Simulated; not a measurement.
TaS2 (space group P-3m1, No. 164). Coordinates: the geometry relaxed with the program, DFT PBE, scalar-relativistic, plane waves, PAW.

```
Ta S
1.0
     3.37735    0.00000    0.00000
    -1.68868    2.92487    0.00000
     0.00000    0.00000    6.76331
Ta S
1 2
Direct
  0.00000 0.00000 0.00000
  0.66667 0.33333 0.77317
  0.33333 0.66667 0.22683
```

Bonds are taken as S–Ta below 2.8 Å. Simplification: prune 0- and 1-connected atoms, fold 2-connected ones into links.

Derive the underlying net.

The result is a binodal (3,6)-connected, two-periodic (layers) net: S is a 3-connected node; Ta is a 6-connected node, in the ratio 2:1. It is the kgd net, known from the layers of CdI2 (1T type). The layers lie parallel to (001).

| node | links | point symbol | coordination sequence |
| --- | --- | --- | --- |
| S | 3 | 4³ | 3 12 9 24 |
| Ta | 6 | 4⁶·6⁶·8³ | 6 6 18 12 |

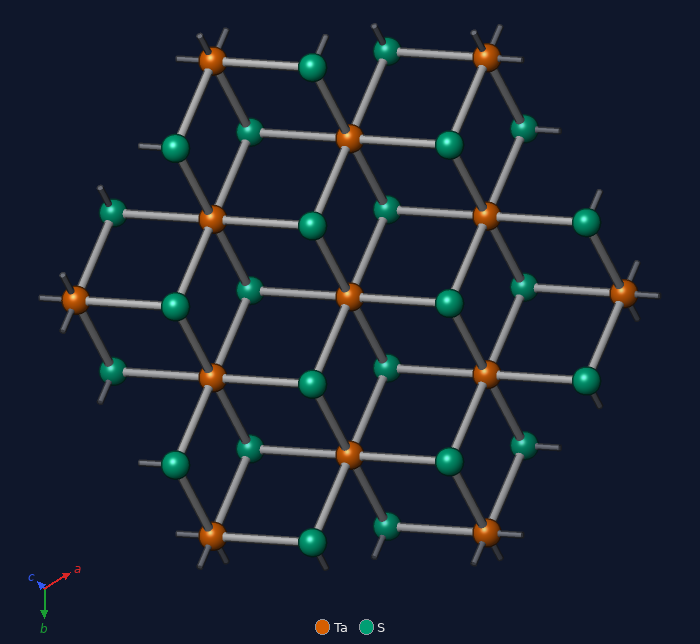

Nodes are coloured by topological kind. One layer is drawn. Short stubs are edges that leave the cut-out.

A run of the PBE cell relaxation behind this (3 atoms in its input) took 49 s on 2 threads of Arm Neoverse V1, with a peak memory of 0.43 GiB. The host was shared, so the time is rough. The program was a development build.
